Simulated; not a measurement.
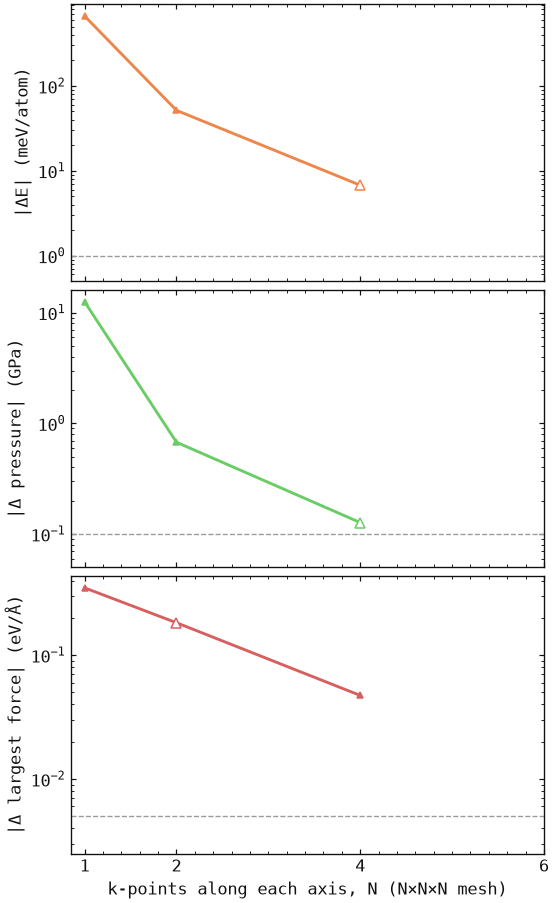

One cell, run at 4 values of the k-point mesh.
System: Ta$_{2}$N (P1, 9 atoms in the cell).
Method: DFT PBE, scalar-relativistic, plane waves, PAW; cutoff 420 eV, Gaussian smearing of 0.1 eV.
ΔE is the free energy less its value at the densest setting, 6×6×6.
Dashed lines or grey bands mark the tolerance: 1 meV/atom, 0.1 GPa and 0.005 eV/Å.
On logarithmic panels, open markers lie below the reference value and filled ones above.
The atoms sit off their equilibrium sites.

> What is enough for the free energy to 1 meV/atom?

The free energy at the last setting but one, 4×4×4, is still more than 1 meV/atom from the densest setting's value, so the scan doesn't show it converged. It is off by 660 meV/atom at 1×1×1, 52 meV/atom at 2×2×2 and 6.8 meV/atom at 4×4×4. The system is metallic at this level, and the Fermi surface makes the k-point sum converge slowly and unevenly.

> How does the pressure behave (tolerance 0.1 GPa)?

The pressure at the last setting but one, 4×4×4, is still more than 0.1 GPa from the densest setting's value, so the scan doesn't show it converged. It is off by 13 GPa at 1×1×1, 0.68 GPa at 2×2×2 and 0.13 GPa at 4×4×4.

> How does the largest force behave (tolerance 0.005 eV/Å)?

The largest force at the last setting but one, 4×4×4, is still more than 0.005 eV/Å from the densest setting's value, so the scan doesn't show it converged. It is off by 0.35 eV/Å at 1×1×1, 0.18 eV/Å at 2×2×2 and 0.047 eV/Å at 4×4×4.

Cost: 4 timed runs behind this (PBE single point; inputs of 9 atoms) needed 2 to 56 s of wall time each, on 2 threads of Intel Xeon at 2.5 GHz (Skylake/Cascade Lake). Launch command: `dft run input.yaml --threads 2 --pin off --max-ram 5120MiB --backend cpu --events-out ev --progress --plain --runs-dir out`. The hosts were shared, so the times are rough. The program was a development build.
